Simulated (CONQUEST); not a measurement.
## Energy of Hf along an even scaling of the cell

System: Hf (Fm-3m, 2 atoms in the cell).
Method: Kohn-Sham DFT of a periodic cell, PBE, PseudoDojo NC PBE, no spin polarisation (CONQUEST 1.3).

The 7 runs differ only in the geometry, by an even scaling of the cell at fixed fractional positions. The structure derives from an entry of the Crystallography Open Database.

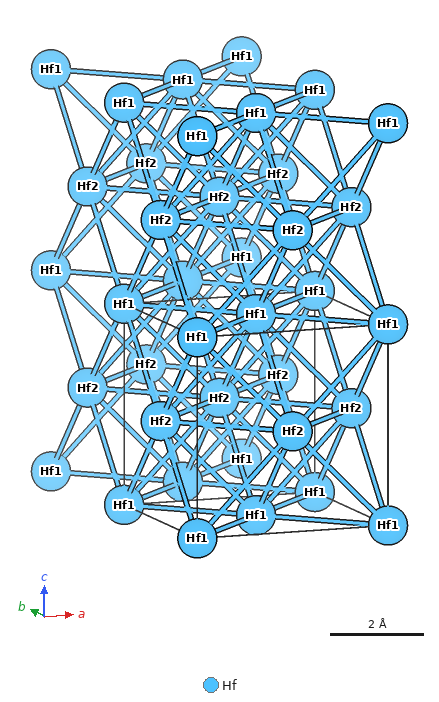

Figure 1. The structure of run 4 (ball-and-stick view of the cell 2 times as large as that of the calculation, set on its symmetry axes, repeated 1 × 2 × 2, seen slightly off an axis; atoms are numbered from 1 in the order of the input).

### Input of run 4
```
IO.Title Hf
IO.Coordinates coords.dat
IO.FractionalAtomicCoords T
IO.Iprint 2
IO.Iprint_init 1
General.NumberOfSpecies 1
General.PseudopotentialType hamann
AtomMove.TypeOfRun static
AtomMove.FullStress T
Grid.PointsAlongX 32
Grid.PointsAlongY 32
Grid.PointsAlongZ 48
DM.SolutionMethod diagon
Diag.MPMesh T
Diag.GammaCentred T
Diag.MPMeshX 9
Diag.MPMeshY 9
Diag.MPMeshZ 6
Diag.kT 0.00183747
minE.SCTolerance 1e-6
SC.MaxIters 100
IO.AtomChargeOutput T
%block ChemicalSpeciesLabel
1 178.490 Hf
%endblock
```

Command:
```bash
Conquest
```

Lattice vectors (Å) and fractional positions of run 4:
```
   3.139554    0.000000    0.000000
   0.000000    3.139554    0.000000
   0.000000    0.000000    4.440000
Hf  0.000000  0.000000  0.000000
Hf  0.500000  0.500000  0.500000
```

Run 5 has the same physical settings and fractional positions; its lattice vectors (Å) are:
```
   3.160346    0.000000    0.000000
   0.000000    3.160346    0.000000
   0.000000    0.000000    4.469405
```

### Results, with one run withheld

```csv
run,volume per atom (Å³),"free energy per atom, from the lowest run given (meV)",pressure (GPa)
1,20.569,76.14,12.32
2,21.007,46.86,9.02
3,21.444,25.09,6.84
4,21.882,9.85,4.17
5,22.320,?,?
6,22.757,0.00,−0.07
7,23.195,3.30,−2.37
```

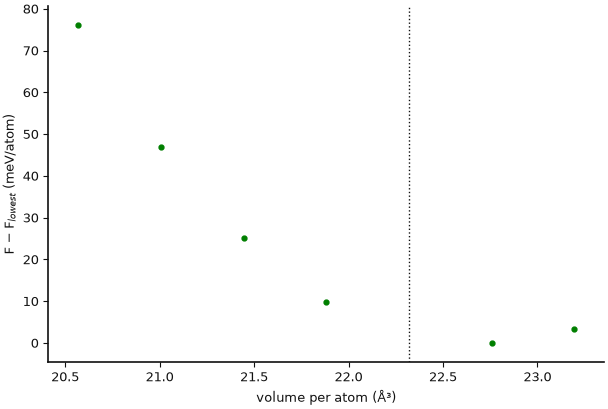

Figure 2. Free energy per atom of the runs given; the dotted line marks run 5.

Estimate the energy of run 5 from the others.

A cubic polynomial in V^(−2/3) (the Birch–Murnaghan form), fitted to the 6 runs given, misses them by at most 0.28 meV per atom. With x = V^(−2/3) − 0.12824 Å⁻², it reads F = 13.119 + 7604.8 x + 1.0572e+06 x² − 6.3016e+06 x³ (meV per atom). At run 5 it gives 1.89 meV per atom, and the run itself gives 2.14. The slope of the fit gives a pressure −dF/dV of 1.87 GPa there, and the run prints 1.62 GPa. The two needn't agree exactly: the fit is approximate, and the printed stress carries an error of its own. The fit has its minimum at 22.695 Å³ per atom, where V d²F/dV² gives 110 GPa: the bulk modulus at this level, since symmetry fixes the shape and the positions.

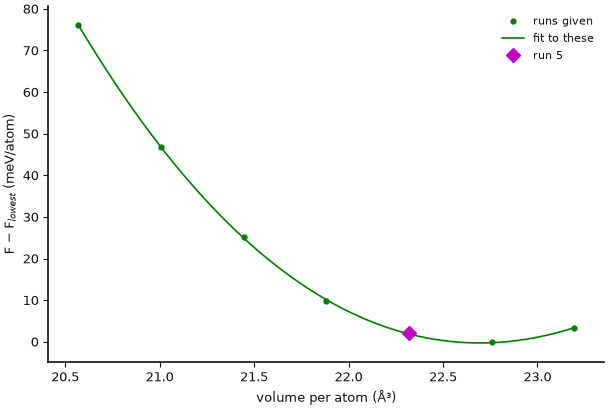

Figure 3. The fit and the withheld run.

### Some lines of the output (run 5)
```
[...]
          DFT Total Energy                 :      -112.796232917284527 Ha
          Free Energy (E-TS)               :      -112.802948944809145 Ha
          DFT Total Energy                 :      -112.801064933055770 Ha
          Free Energy (E-TS)               :      -112.802371014788292 Ha
          DFT Total Energy                 :      -112.801362991454170 Ha
          Free Energy (E-TS)               :      -112.802370525994675 Ha
          DFT Total Energy                 :      -112.801366436423592 Ha
          Free Energy (E-TS)               :      -112.802370695172485 Ha
          DFT Total Energy                 :      -112.801366462665840 Ha
          Free Energy (E-TS)               :      -112.802370907369777 Ha
          DFT Total Energy                 :      -112.801366782220725 Ha
      | Free Energy as E-TS      =      -112.802370907369777 Ha
      |* DFT total energy        =      -112.801366782220725 Ha
    force: Average pressure:      1.61858290 GPa
```

Notes: Spin–orbit coupling is left out, which matters for Hf. With a small basis of atomic orbitals these values can differ much from converged plane-wave results.

Time and hardware: 7 timed runs behind this (PBE equation of state) took 45 to 51 s of wall time each (median 48 s), on one thread of Intel Xeon 6975P-C (Granite Rapids). The hosts were shared, so the times are rough.
